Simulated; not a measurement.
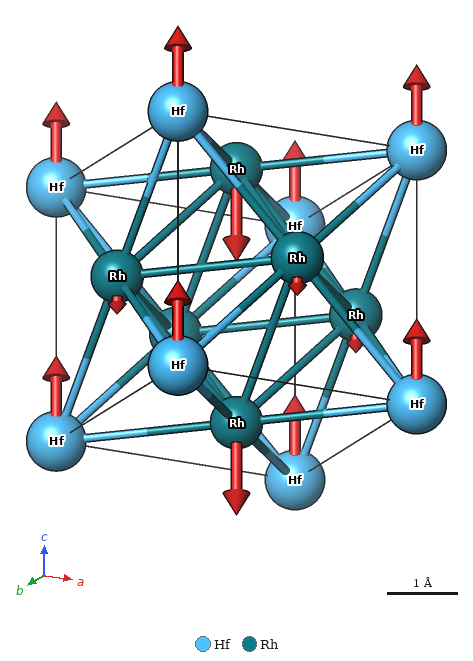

Lattice vibrations of crystalline HfRh3, at the zone centre. The optical levels lie at 138 (×3), 182 (×3), 216 (×3) cm⁻¹. One mode is drawn. The red arrows give the relative displacements of the atoms. Style: ball-and-stick. Shown: the cell of the calculation, from a free direction.

These are results of an electronic-structure code, DFT LDA, scalar-relativistic, plane waves, PAW, not measurements. (plane-wave cutoff 420 eV; k-point mesh 12 × 12 × 12; occupations fermi dirac; smearing width 0.15 eV; no spin polarisation)

The frequencies depend somewhat on the k-mesh and the smearing.

**Which of these frequencies is the drawn mode's?**

The level at 138 cm⁻¹. This is the T₁u mode (triply degenerate; one member of the set is drawn), the lowest optical level, infrared-active by symmetry. All motion is along c; the kinetic energy is shared as Hf 53 %, Rh 47 %. In this calculation the crystal has no gap, so free carriers would screen its infrared response.

Cost: a run of the LDA phonon calculation behind this took 15 min (wall time) on one thread of Intel Xeon Platinum 8259CL (Skylake/Cascade Lake), with a peak memory of 2.1 GiB. The host was shared, and the program was a development build.
